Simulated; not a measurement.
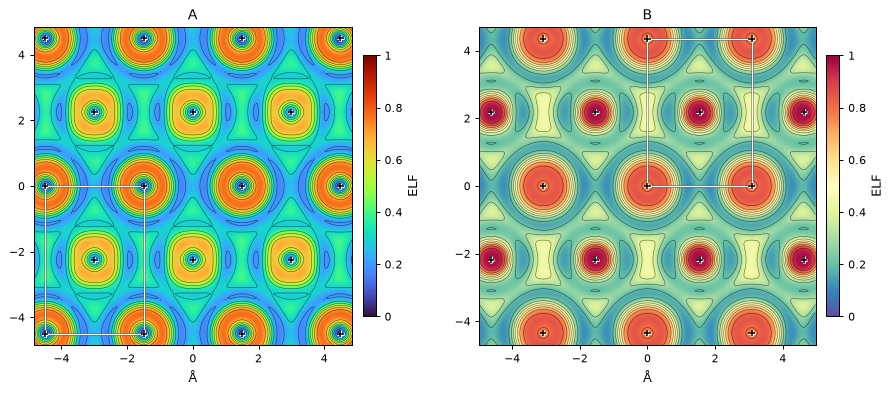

The ELF of 2 systems, each on a plane through atoms (crosses mark nuclei in the plane).

The calculation used DFT LDA, scalar-relativistic, plane waves, PAW.

System 1: HfCo, the (011) plane of the conventional cell. Space group Pm-3m; computed without spin polarisation.

```cif
data_structure
_symmetry_space_group_name_H-M 'P 1'
_symmetry_Int_Tables_number 1
_cell_length_a 3.0779
_cell_length_b 3.0779
_cell_length_c 3.0779
_cell_angle_alpha 90.000
_cell_angle_beta 90.000
_cell_angle_gamma 90.000
_cell_volume 29.16
loop_
_atom_site_label
_atom_site_type_symbol
_atom_site_fract_x
_atom_site_fract_y
_atom_site_fract_z
_atom_site_occupancy
Hf1 Hf 0.50000 0.50000 0.50000 1
Co1 Co 0.00000 0.00000 0.00000 1
```

System 2: NbRu, the (011) plane of the conventional cell. Space group P4/mmm; computed pressure about 3 GPa in this cell; computed without spin polarisation.

```xyz
2
Lattice="2.9960 0.0000 0.0000 0.0000 2.9960 0.0000 0.0000 0.0000 3.3508" Properties=species:S:1:pos:R:3 pbc="T T T"
Nb    0.0000    0.0000    0.0000
Ru    1.4980    1.4980    1.6754
```

Question: Which map belongs to which system?

Answer: Panel A is system 2, NbRu: the plane holds Nb and Ru. Nb–Ru (2.70 Å): the ELF is about 0.25 at the midpoint; no shared electron pair shows on this line. Panel B is system 1, HfCo: the plane holds Hf and Co. Hf–Co (2.67 Å): the ELF is about 0.20 at the midpoint (no localised pair shows between them).

Cost: of two timed runs behind this (LDA cell relaxation; inputs of 2 atoms), the shorter took 20 s of wall time and the longer 45 s, on one thread of Arm Neoverse V1 or Arm Neoverse V2. Launch command: `dft run input.yaml --threads 1 --pin off --max-ram 3072MiB --backend cpu --events-out ev --progress --plain --runs-dir out`. The hosts were shared, and the program was a development build.
